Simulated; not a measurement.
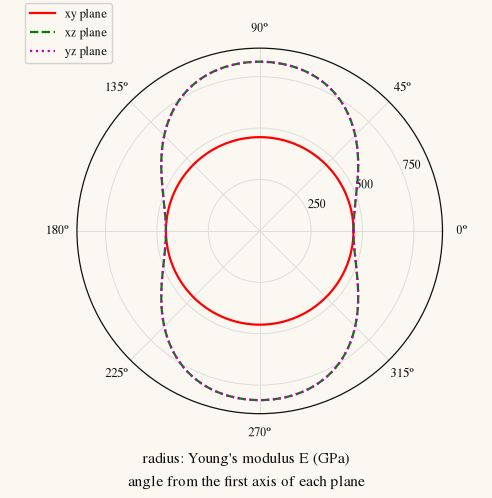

The plot gives the computed Young's modulus as a function of direction in the xy, xz and yz planes for TaN, space group P6_3/mmc (No. 194).

The given structure:
```
CELL_PARAMETERS angstrom
2.86914 0.00000 0.00000
-1.43457 2.48475 0.00000
0.00000 0.00000 5.82008
ATOMIC_POSITIONS crystal
Ta 0.00000 0.00000 0.00000
Ta 0.00000 0.00000 0.50000
N 0.33333 0.66667 0.25000
N 0.66667 0.33333 0.75000
```

Computed with an electronic-structure code: elastic stress-strain coefficients at zero temperature from small strains of the given cell, Voigt order xx yy zz yz xz xy, Cartesian axes of the cell vectors; plane waves with PAW datasets, Γ-centred k mesh. Level: PBEsol, no spin polarisation.

- wave cutoff: 420 eV
- k mesh: 18×18×8
- occupations: Fermi–Dirac
- smearing width: 0.15 eV
- ions: relaxed
- strain amplitude: 0.005

This calculation gives: bulk modulus 386.4 GPa, shear modulus 239.3 GPa, least Young's modulus over all directions 456.0 GPa and largest 823.1 GPa.

Now the cell is expanded by 1.3 % in volume, to 10.51 Å³/atom, with its shape relaxed. Predict the effect.

The bulk modulus falls from 386.4 to 365.0 GPa (−5.5 %), the shear modulus falls from 239.3 to 231.3 GPa (−3.3 %), the least Young's modulus over all directions falls from 456.0 to 443.3 GPa (−2.8 %) and the largest falls from 823.1 to 794.1 GPa (−3.5 %). The shift of the bulk modulus amounts to a pressure derivative K′ = −d ln K/d ln V of 4.26.

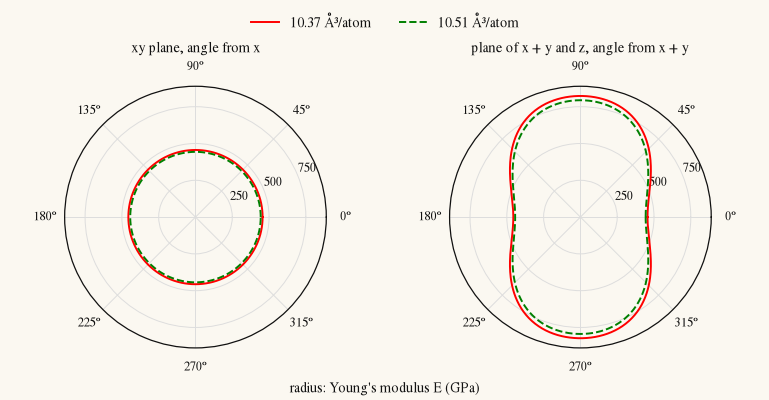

The two results together.

For both, limits of the calculation: metal sensitive to the k mesh.

Of two timed runs behind this (PBEsol elastic-constant; inputs of 4 atoms), the shorter took 7.1 min of wall time and the longer 7.2 min, on one thread of Intel Xeon Platinum 8259CL (Skylake/Cascade Lake). Launch command: `dft run input.yaml --threads 1 --pin off --max-ram 3072MiB --backend cpu --events-out ev --progress --plain --runs-dir out`. The hosts were shared, and the program was a development build.
